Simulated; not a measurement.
System: AgTe$_{4}$Au.

Space group P2/c; the calculation finds a residual pressure of about 3 GPa at this fixed cell.

```
Ag Te Au
1.0
     8.86361    0.00000    0.00000
     0.00000    4.47800    0.00000
    -5.75661    0.00000    8.39339
Ag Te Au
2 8 2
Direct
  0.50000 0.51820 0.75000
  0.50000 0.48180 0.25000
  0.70140 0.02780 0.20110
  0.29860 0.02780 0.29890
  0.29860 0.97220 0.79890
  0.70140 0.97220 0.70110
  0.19110 0.40450 0.45450
  0.80890 0.40450 0.04550
  0.80890 0.59550 0.54550
  0.19110 0.59550 0.95450
  0.00000 0.00000 0.50000
  0.00000 0.00000 0.00000
```

Method: DFT PBE, scalar-relativistic, plane waves, PAW.

### Predict the deformation density (crystal less neutral atoms): where will charge gather?

Au–Te (2.68 Å): Δρ is +0.09 e/Å³ at the midpoint, where it peaks: a build-up of bond charge.
Ag–Te (2.74 Å): Δρ is +0.07 e/Å³ at the midpoint.
Te–Te (2.82 Å): Δρ is +0.07 e/Å³ at the midpoint.
Over the whole cell, outside the masked cores, the largest gain, 0.09 e/Å³, lies 1.3 Å from a tellurium nucleus and 1.4 Å from a gold one, and the largest loss lies at the edge of the masked core of Au.
In all about 0.19 e an atom is rearranged against the free atoms.
Bader charges: Ag +0.04, Te +0.07 and Au −0.31 e.

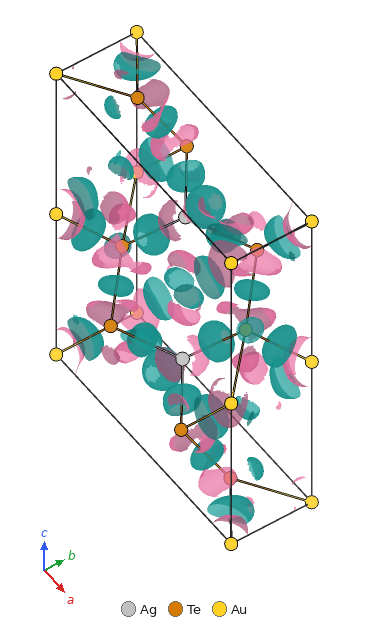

Computed deformation density: teal surfaces at +0.03 and pink ones at −0.03 e/Å³, in the conventional cell seen at an oblique angle (the regions close to the nuclei are left out).

Cores are masked to 0.9 Å (Ag), 0.9 Å (Te) and 0.9 Å (Au).

The plotted fields are those of the smooth pseudo-waves, so they aren't physical inside the PAW spheres.

The run took 96 s on 4 threads of Arm Neoverse N1 (shared host), peak memory 1.7 GiB.
